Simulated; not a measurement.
## Electronic structure of CoSi$_{8}$W$_{4}$ (slab) in real space

```cif
data_structure
_symmetry_space_group_name_H-M 'P 1'
_symmetry_Int_Tables_number 1
_cell_length_a 4.5290
_cell_length_b 4.5166
_cell_length_c 25.7935
_cell_angle_alpha 90.000
_cell_angle_beta 90.000
_cell_angle_gamma 120.091
_cell_volume 456.51
loop_
_atom_site_label
_atom_site_type_symbol
_atom_site_fract_x
_atom_site_fract_y
_atom_site_fract_z
_atom_site_occupancy
Si1 Si 0.16550 0.33100 0.32954 1
Si2 Si 0.83450 0.66900 0.32954 1
W1 W 0.50000 0.00000 0.32954 1
Si3 Si 0.66550 0.33100 0.41733 1
Si4 Si 0.33450 0.66900 0.41733 1
W2 W 0.00000 0.00000 0.41733 1
Si5 Si 0.16463 0.32926 0.50558 1
Si6 Si 0.83536 0.67072 0.50558 1
W3 W 0.50000 0.99999 0.50414 1
Si7 Si 0.67243 0.34486 0.59237 1
Si8 Si 0.32753 0.65507 0.59236 1
W4 W 0.99999 0.99997 0.59062 1
Co1 Co 0.49997 0.99994 0.65726 1
```

Relaxed with some atoms or directions held in place (force components of up to 1.9 eV/Å remain); spin-polarised.

All numbers below come from DFT PBEsol, scalar-relativistic, plane waves, PAW.

In a PAW calculation such maps are meaningful between the atoms, not at the nuclei.

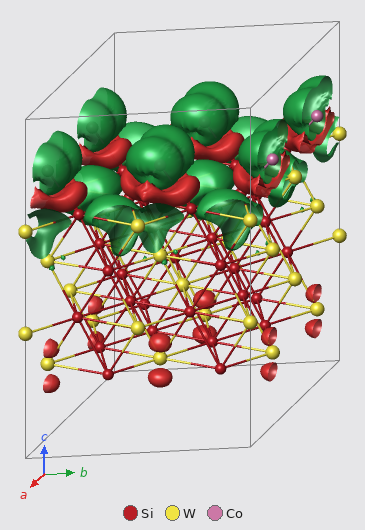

Figure 1. Isosurfaces of the magnetisation density (up minus down) at +0.008 (green) and −0.008 e/Å³ (red), seen at an oblique angle. Sticks mark near contacts.

Which atoms carry the moments, and with what signs?

The largest spin moments sit on Co: +1.0 μB in one cell of 13 atoms, with smaller moments on W (up to +0.14 μB): a single local moment. The cell of the calculation (13 atoms) carries 1.3 μB of net spin moment.

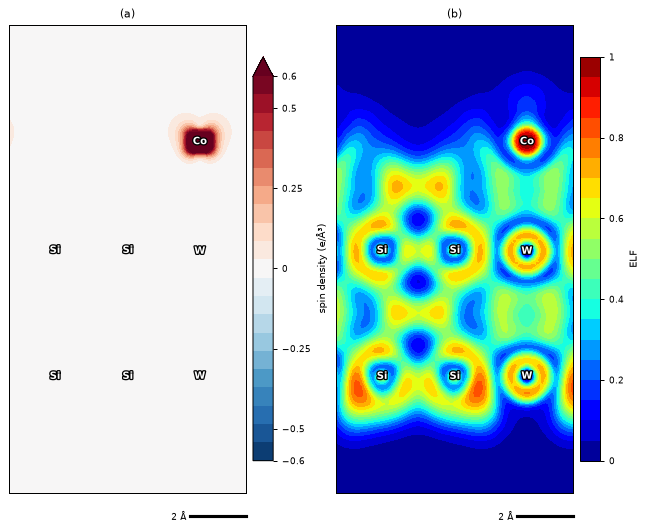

Figure 2. (a) magnetisation density (up minus down); (b) ELF on the (110) plane of the calculation cell, a cut from vacuum to vacuum.

What does the map show?

Atoms in the plane: Si, W and Co. Si–Si (2.62 Å): the ELF peaks at about 0.65 between the atoms. The features right at W and Co lie inside the PAW spheres, where the map follows smoothed inner orbitals and isn't to be read closely.

Does the calculation give a band gap?

It is gapless in this calculation (a metal or semimetal).

The PBEsol relaxation behind this (13 atoms in its input) took 33 min of wall time on one thread of Arm Neoverse V2, with a peak memory of 1.2 GiB. The command was `dft run input.yaml --threads 1 --pin off --max-ram 2560MiB --backend cpu --events-out ev --progress --plain --runs-dir out`. The host was shared, so the time is rough. The program was a development build.
